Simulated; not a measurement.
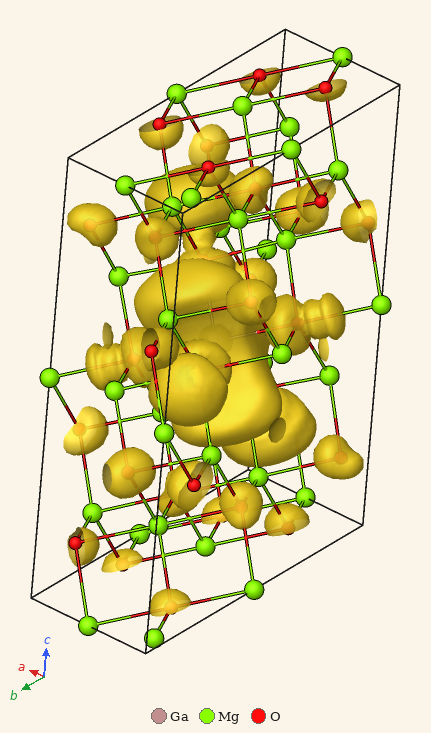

*Ga on a magnesium site in MgO (48-site supercell, relaxed). Density of the Kohn–Sham states between −0.25 and +0.25 eV from the Fermi level, scaled to one electron: yellow surface at 0.004 1/Å³, in the supercell (defect at the centre) seen at an oblique angle.*

Host space group P6_3/mmc; k mesh 2×2×2, Gaussian smearing of 0.05 eV; spin-polarised. The host cell comes from a database of computed structures, not from a measurement. Periodic copies of the defect are only 7.3 Å apart, so its states may overlap. The defect started at one place with small seeded moments; other sites and spin states weren't tried.

The calculation used DFT PBE, scalar-relativistic, plane waves, PAW.

In a PAW calculation such maps are meaningful between the atoms, not at the nuclei.

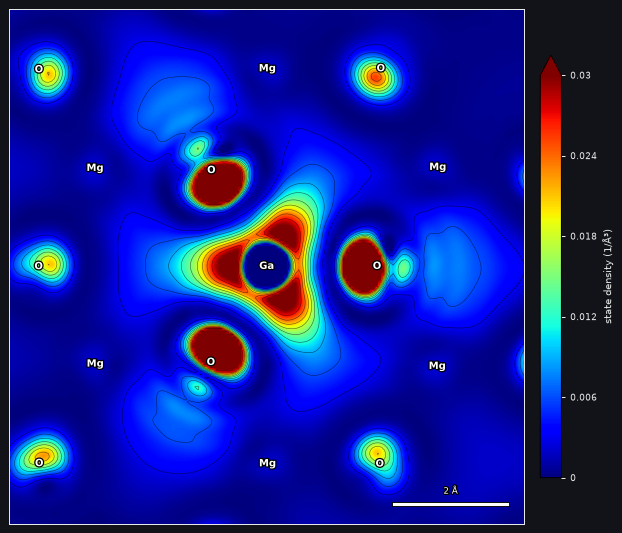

Second picture: a map on a plane through the defect site (centre) and two of its neighbours; periodic copies of the defect may show near the edges.

Q: Describe this state.

A: The state is partly localised: about 35 % of it stands above the even share that like atoms far from the site hold, and about 45 % lies on the six atoms within 2.1 Å of the site, out of 48. The largest shares are on the Ga atom at the site (10 %), three O atoms 2.0 Å from the site (25 % together) and two O atoms 2.1 Å from the site (15 % together).
Shares are sums over atomic cells sized by the Bader volumes.
The cell has no gap at its Fermi level, and in so small a cell a shallow state also piles up near the site, so this doesn't show a bound level.
Projected on a minimal set of atomic orbitals, a measure other than the cells, its character is Mg 3s (40 %), O 2p (25 %) and O 2s (20 %).
The window holds 1.2 one-electron states a cell.
The perfect supercell's gap on this k mesh is 3.5 eV (semilocal functionals narrow gaps, and a coarse mesh can miss the band edges).

Cost: 4 timed runs behind this (inputs of 48 atoms) took 12 s to 3.6 min of wall time each, on 4 threads of Intel Xeon Platinum 8175M (Skylake/Cascade Lake). Launch command: `dft run input.yaml --threads 4 --pin off --max-ram 10240MiB --backend cpu --events-out ev --progress --plain --runs-dir out`. The machines were shared, so the times are rough. The program was a development build.
